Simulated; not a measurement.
A series of calculations on ScB2

## 1. Vibrations

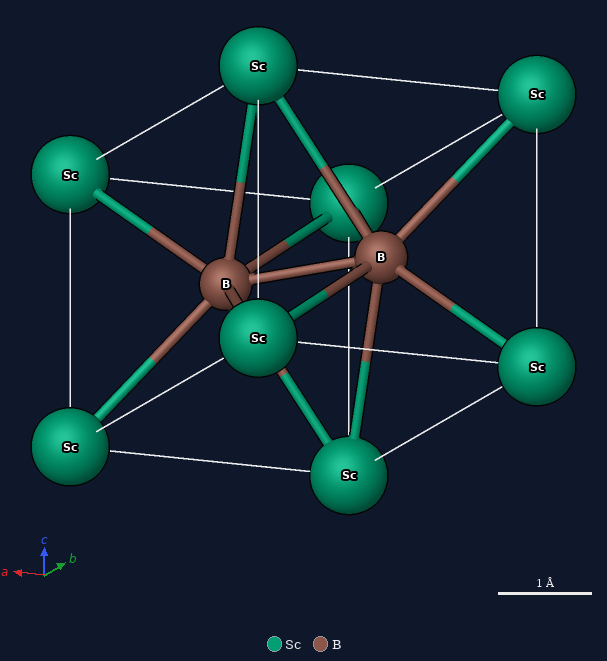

Lattice vibrations of crystalline ScB₂ at 0.98 times its rest volume, space group P6/mmm (No. 191), at the zone centre. A ball-and-stick model of the cell of the calculation, seen from a free direction.

Level of theory: DFT LDA, scalar-relativistic, plane waves, PAW. (plane-wave cutoff 420 eV; k-point mesh 18 × 18 × 12; occupations fermi dirac; smearing width 0.15 eV; no spin polarisation)

The frequencies depend somewhat on the k-mesh and the smearing.

> List the optical modes.

The calculation's cell holds 3 atoms, so there are 6 optical modes, in 4 levels. The optical modes span E₁u + A₂u + B₁g + E₂g. No level is unstable.

| level | symmetry | frequency (cm⁻¹) | activity |
| --- | --- | --- | --- |
| 1 | E₁u | 445 | infrared-active |
| 2 | A₂u | 461 | infrared-active |
| 3 | B₁g | 639 | silent |
| 4 | E₂g | 814 | Raman-active |

In this calculation the crystal has no gap, so free carriers would screen its infrared response.

The displacement patterns (one member of each degenerate set):

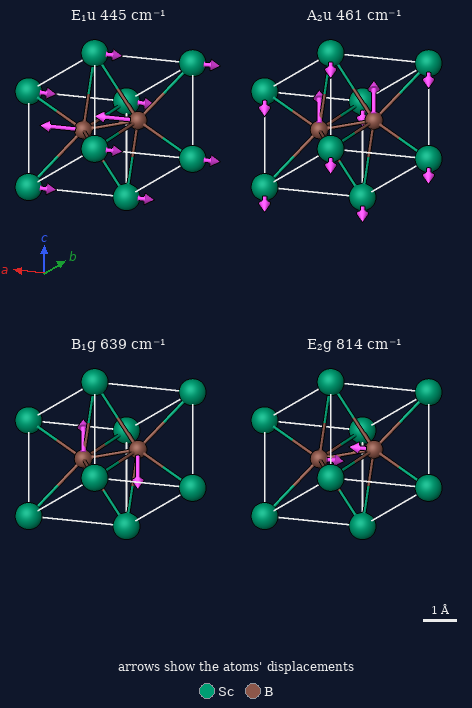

## 2. One mode

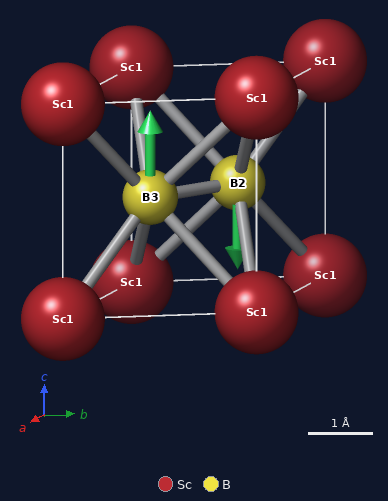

One vibrational mode of a crystal of ScB₂ at the zone centre. The green arrows give the relative displacements of the atoms. The picture is a ball-and-stick view of the cell of the calculation, seen slightly off an axis.

The calculation used DFT LDA, scalar-relativistic, plane waves, PAW.

Input file:
```yaml
crystal:
  lattice:
    - [3.098816879, 0.0, 0.0]
    - [-1.5494084395, 2.6836541389, 0.0]
    - [0.0, 0.0, 3.4582495207]
  atoms:
    - { symbol: Sc, position: [0.0, 0.0, 0.0] }
    - { symbol: B, position: [0.3333333333, 0.6666666667, 0.5] }
    - { symbol: B, position: [0.6666666667, 0.3333333333, 0.5] }
basis:
  ecutwfc: 420
kpoints:
  mp_grid: { grid: [18, 18, 12] }
hamiltonian:
  xc: lda
scf:
  occupations: { method: fermi_dirac, width: 0.15 }
output:
  eigenvalues: true
phonons:
  method: dfpt
  eigenvectors: true
```

Launched with:
```bash
dft run input.yaml --threads 1 --pin off --max-ram 3072MiB --backend cpu --events-out ev --progress --plain --runs-dir out
```

The frequencies depend somewhat on the k-mesh and the smearing.

> What mode is this, and where does it lie in the spectrum?

This is the B₁g mode at 77.9 meV, optical level 3 of 4, counted from below, silent by symmetry (neither infrared- nor Raman-active). The Sc atoms stay at rest; all motion is along c; atoms of one kind move against one another, with no net shift of their sublattice.

## 3. Softest mode

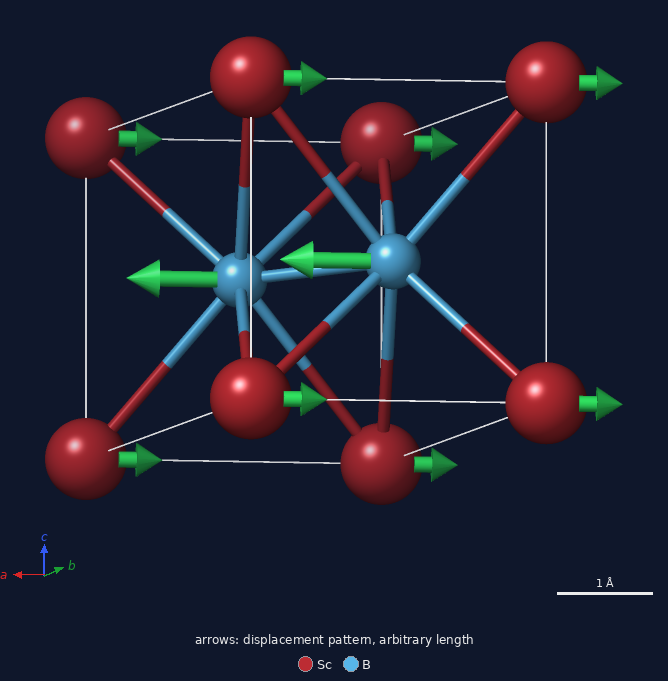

The lowest optical mode of solid ScB2 at 1.02 times its rest volume, space group P6/mmm (No. 191), at the zone centre. The green arrows are the displacements of the atoms (eigenvector over the root of the mass), of arbitrary overall length and sign. Style: ball-and-stick. Shown: the cell of the calculation, from a free direction.

These are results of an electronic-structure code, DFT LDA, scalar-relativistic, plane waves, PAW, not measurements. Set-up: plane-wave cutoff 420 eV; k-point mesh 18 × 18 × 12; occupations fermi dirac; smearing width 0.15 eV; no spin polarisation.

The frequencies depend somewhat on the k-mesh and the smearing.

### Is this crystal at a minimum with respect to the drawn distortion?

Yes: this softest mode has a real frequency, and so have all others here. That speaks for this wave vector alone: the rest of the zone isn't judged here. This is the E₁u mode (doubly degenerate; one member of the set is drawn) at 52.1 meV, the lowest optical level, infrared-active by symmetry. The B sublattice moves against the Sc sublattice, along a; the kinetic energy is shared as B 68 %, Sc 32 %. In this calculation the crystal has no gap, so free carriers would screen its infrared response.

Cost: 3 timed runs behind this (LDA phonon) took 88 to 94 s of wall time each, on one thread of Arm Neoverse V1. The hosts were shared, so the times are rough. The program was a development build.
